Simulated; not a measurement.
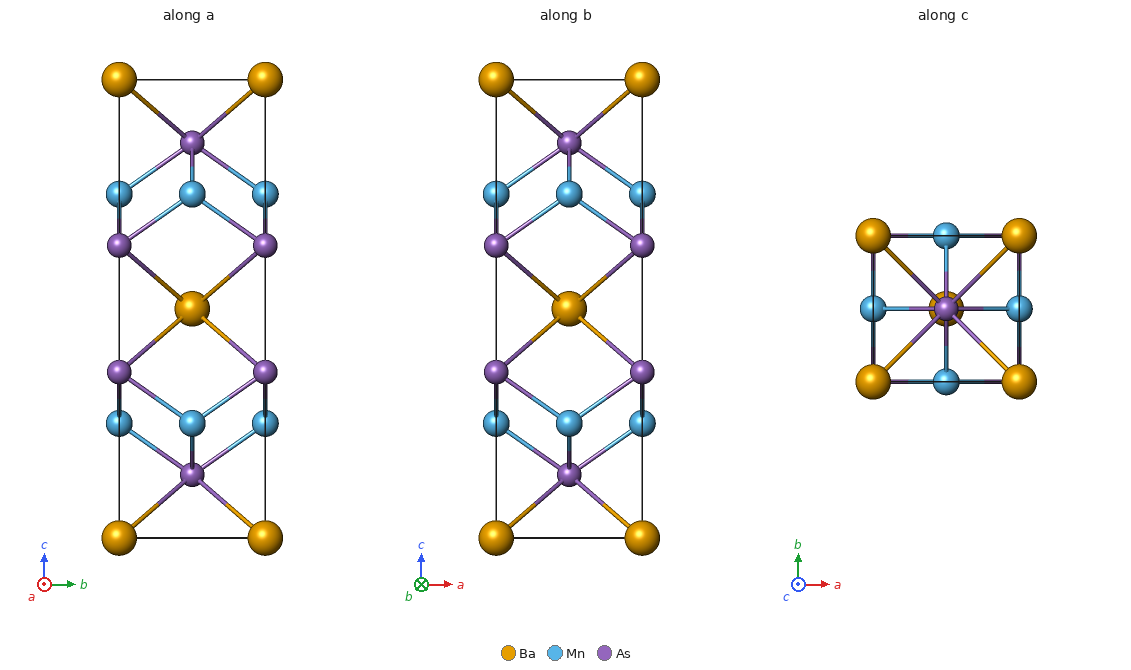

This ball-and-stick model is shown along the a axis, along the b axis and along the c axis. The edges of the conventional unit cell are marked.

The composition is BaMn2As2.

Name the structure type.

Answer. ThCr₂Si₂ type.

To which atoms is each Ba bonded?

Answer. Eight As in a distorted cubic arrangement. Some metal-metal contacts may not be counted.

Describe the bonded network.

Answer. With all bonds counted the structure is a three-dimensional framework. Leaving out the bonds to Ba, what remains is MnAs layers parallel to (001).

It derives from a structure listed in the Materials Project. Earlier steps of the study may have refined or changed the cell and positions. The program was used for an electronic-structure calculation on it.

At this level of theory the cell isn't at rest (stretched, at -5 GPa and forces up to 0.8 eV/Å), so its distances can differ from those at equilibrium, the more so the softer the solid.

Time and hardware: the PBEsol single point behind this (5 atoms in its input) took 2.2 min of wall time on one thread of Arm Neoverse V2, with a peak memory of 1.2 GiB. The host was shared, so the time is rough. The program was a development build.
